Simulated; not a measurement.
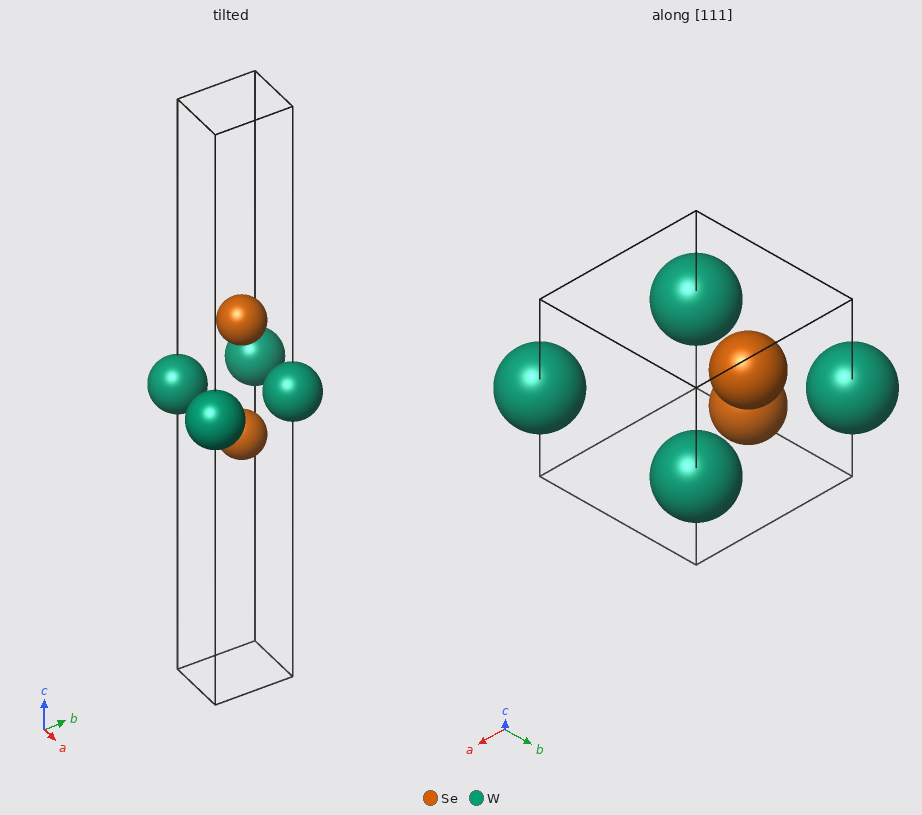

View slightly off an axis and along [111], drawn as a spheres-only model. Atoms at the boundary of the simulation cell (the box) are drawn once for each face, edge or corner they touch. Cell: a = 3.243 Å, b = 3.243 Å, c = 16.630 Å, α = 90.00°, β = 90.00°, γ = 120.00°.

Give a description of the structure.

The structure is one of WSe$_{2}$. Counting shared atoms by their share gives 1 W, 2 Se, or 3 atoms. Se is surrounded by three W in a trigonal pyramidal arrangement at about 2.5 Å. W is surrounded by six Se in a trigonal prismatic arrangement at about 2.5 Å. Some metal-metal contacts may not be counted.

Source of the structure: a structure listed in the Materials Project, with elements exchanged, so it need not be a known form of the compound. The geometry comes from a coarse first relaxation with DFT LDA, scalar-relativistic, plane waves, PAW.

The LDA cell relaxation behind this (3 atoms in its input) took 28 s of wall time on one thread of Arm Neoverse V2, with a peak memory of 0.37 GiB. The host was shared, and the program was a development build.
